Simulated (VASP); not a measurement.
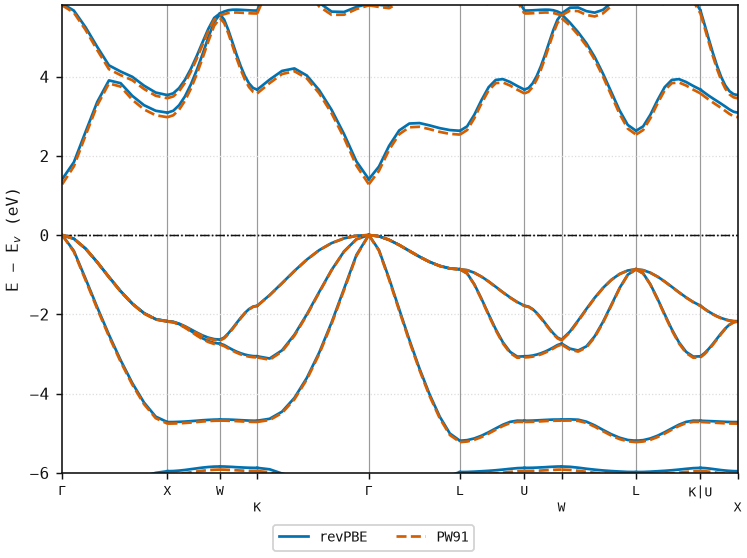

Band structures of zincblende ZnSe, space group F-43m (No. 216), 2 atoms in the primitive cell (cubic a = 5.668 Å), by two methods on the same cell. Each is counted from its own valence-band top.

How do the methods compare?

revPBE gives a gap of 1.41 eV along the path and PW91 gives a gap of 1.28 eV along the path. Over the top 3 filled bands the two differ by 0.02 eV on average.

Settings. revPBE: VASP PAW PBE potentials, release 64 (Se, Zn), no spin polarisation, no spin-orbit coupling, 8×8×8 k mesh, 520 eV cutoff, Fermi-Dirac smearing of 0.05 eV (VASP). PW91: VASP PAW PBE potentials, release 64 (Se, Zn), no spin polarisation, no spin-orbit coupling, 8×8×8 k mesh, 520 eV cutoff, Fermi-Dirac smearing of 0.05 eV (VASP 6.6.1).

The cell is at 4 GPa in revPBE and 2 GPa in PW91. The PAW data sets were made with another functional. Spin-orbit coupling is left out, which matters for Se. LDA, GGA and most meta-GGA functionals understate gaps.

Wall time of the runs with 2 atoms in the input: PW91 band structure, 17 s; revPBE band structure, 18 s. They ran on one MPI rank of AMD EPYC 9R45 (Zen 5). Launch command: `mpirun -np 1 vasp_std > vasp.out`. The times give a sense of scale, and aren't a controlled comparison. The hosts were shared with other jobs, which can slow a run.
